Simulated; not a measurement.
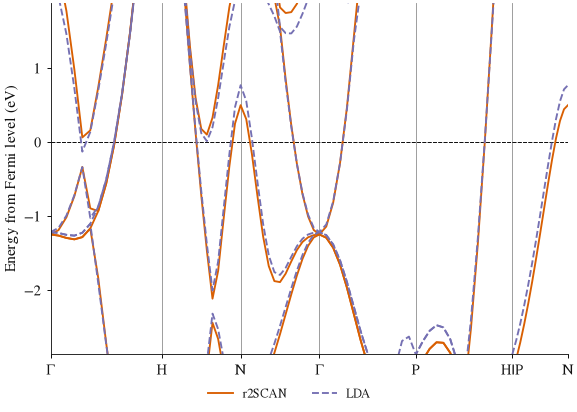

Band structures of W, space group Im-3m (No. 229), 1 atom in the cell, by two methods on the same cell. Each is counted from its own Fermi level.

Q: How do the methods compare?

A: Both give a metal. The 3 bands that come within 1 eV of the Fermi level differ by 0.21 eV on average and by 0.41 eV at most (at P).

Settings. r2SCAN: DFT r2SCAN, scalar-relativistic, plane waves, PAW, no spin polarisation, 18×18×18 k mesh, 500 eV cutoff, Gaussian smearing of 0.1 eV. LDA: DFT LDA, scalar-relativistic, plane waves, PAW, no spin polarisation, 18×18×18 k mesh, 420 eV cutoff.

Spin-orbit coupling is left out, which matters for W.

Cost: of two timed runs behind this, the shorter took 11 s of wall time and the longer 15 s, on one thread of Intel Xeon 6975P-C (Granite Rapids). The hosts were shared with other jobs. The program was a development build.
